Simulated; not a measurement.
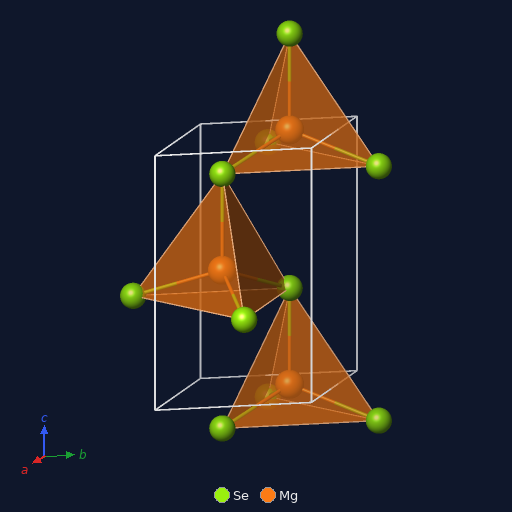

System: MgSe, space group P6_3mc (No. 186). The picture shows the conventional cell.

The given structure:
```
Se Mg
1.0
     4.22147    0.00000    0.00000
    -2.11073    3.65590    0.00000
     0.00000    0.00000    6.81672
Se Mg
2 2
Direct
  0.33333 0.66667 0.37669
  0.66667 0.33333 0.87669
  0.33333 0.66667 0.99831
  0.66667 0.33333 0.49831
```

Calculation: plane-wave DFT, no spin polarisation; energies at scaled volumes of the given cell, shape and fractions fixed, counted from the fit's minimum, third-order Birch-Murnaghan fit. Level: PBE.

k mesh 7×7×4; occupations Fermi–Dirac; smearing width 0.05 eV; potentials built-in PAW; wave cutoff 420 eV; density cutoff 1680 eV.

What does the calculation give for the energy and pressure against volume? The volume takes the values 24.72, 25.25, 25.77, 26.30, 26.83, 27.35, 27.88 Å³/atom.

A third-order Birch–Murnaghan fit gives V0 = 26.93 Å³/atom, B0 = 44.9 GPa and B′ = 4.1. The energy is 29.46 meV/atom at volume 24.72 Å³/atom and 4.38 meV/atom at 27.88 Å³/atom; the lowest computed point is at volume 26.83 Å³/atom (0.06 meV/atom). The pressure falls from 4.59 GPa at volume 24.72 Å³/atom to −1.44 GPa at 27.88 Å³/atom, and changes sign near 26.94 Å³/atom.

```csv
volume (Å³/atom),energy (meV/atom),pressure (GPa)
24.72,29.46,4.59
25.25,16.52,3.32
25.77,7.55,2.17
26.30,2.18,1.12
26.83,0.06,0.18
27.35,0.89,-0.67
27.88,4.38,-1.44
```

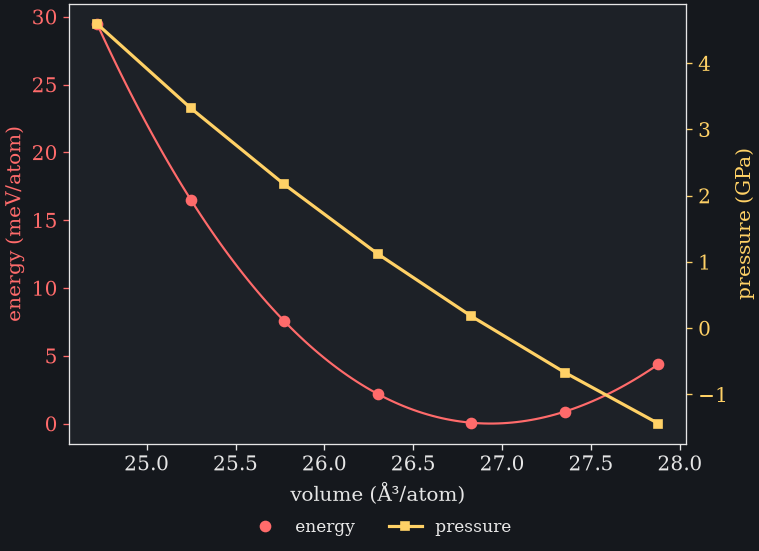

Note: the atomic fractions, and in a volume scan the shape, are frozen while scaling, which makes layered, chain and framework solids too stiff.

Run time: the PBE equation of state behind this (4 atoms in its input) took 21 s on 2 threads of Arm Neoverse V2. The host was shared, so the time is rough. The program was a development build.
